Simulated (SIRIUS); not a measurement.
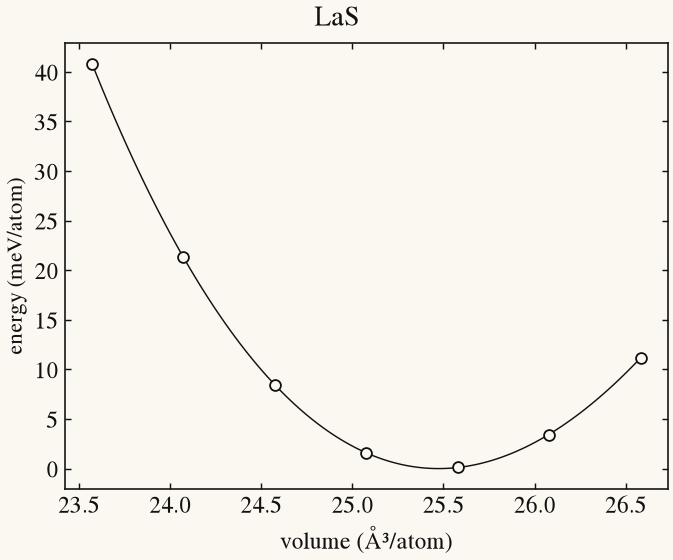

Plotted: energy against volume for LaS, space group Fm-3m (No. 225).

Starting cell:
```yaml
crystal:
  lattice:
    - [0.00000, 2.92700, 2.92700]
    - [2.92700, 0.00000, 2.92700]
    - [2.92700, 2.92700, 0.00000]
  atoms:
    - { symbol: La, position: [0.00000, 0.00000, 0.00000] }
    - { symbol: S, position: [0.50000, 0.50000, 0.50000] }
```

Method: all-electron LAPW DFT, no spin polarisation; energies at scaled volumes of the given cell, shape and fractions fixed, counted from the fit's minimum, third-order Birch-Murnaghan fit (SIRIUS 7.12.0). Level: PBE.

```csv
setting,value
k mesh,8×8×8
occupations,Fermi–Dirac
smearing width,0.05 eV
potentials,all electron FP LAPW
program settings,"basis apw+lo standard, gk cutoff 3.51 1/bohr, pw cutoff 20 1/bohr"
```

This calculation gives: equilibrium volume 25.47 Å³/atom and bulk modulus 80.1 GPa.

Now La is replaced by Cd on all its sites, which gives CdS in the same structure. What happens?

The equilibrium volume falls from 25.47 to 20.73 Å³/atom (−19 %) and the bulk modulus falls from 80.1 to 71.6 GPa (−11 %).

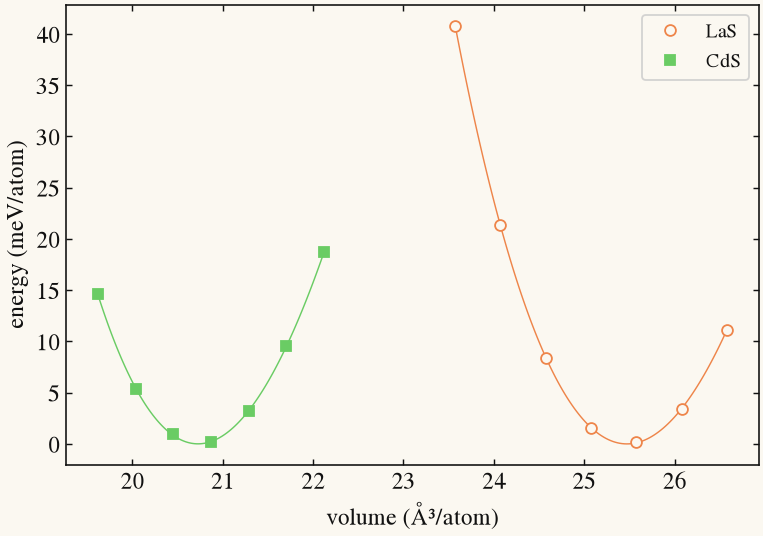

The two results together.

V0 and the bulk modulus come from third-order Birch–Murnaghan fits.

Of two timed runs behind this (PBE equation of state; inputs of 2 atoms), the shorter took 4.6 min of wall time and the longer 13 min, on one thread of Arm Neoverse N1 or Arm Neoverse V2. The hosts were shared, so the times are rough.
